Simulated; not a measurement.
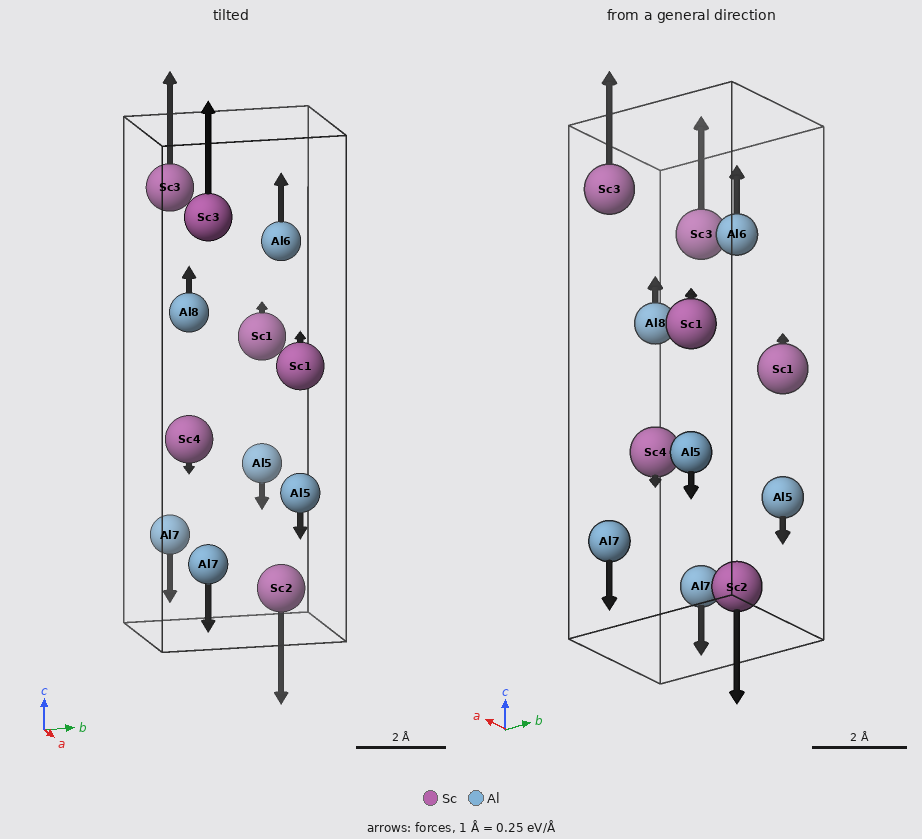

The crystal in a spheres-only representation, seen slightly off an axis and from a general direction. Lines trace the edges of the simulation cell. The arrows are the computed forces on the atoms.

System: ScAl. Level of theory: DFT PBEsol, scalar-relativistic, plane waves, PAW. Settings were plane-wave cutoff 420 eV, a 14×11×5 mesh of k-points, Gaussian smearing of 0.15 eV, no spin polarisation.

**Would an optimiser stop at this geometry?**

No. The atoms still feel forces of up to about 0.55 eV/Å, far above a usual threshold of 0.01 to 0.03 eV/Å.

**Where does the largest force act?**

Sc2 and Sc3, about 0.55 eV/Å.

It goes back to a structure listed in the Materials Project. The crystal was then opened or pressed together across a cut. It was run through an electronic-structure code as a DFT input.

Timing: the PBEsol single point behind this (8 atoms in its input) took 16 s of wall time on 2 threads of Intel Xeon 6975P-C (Granite Rapids), with a peak memory of 0.88 GiB. The host was shared, so the time is rough. The program was a development build.
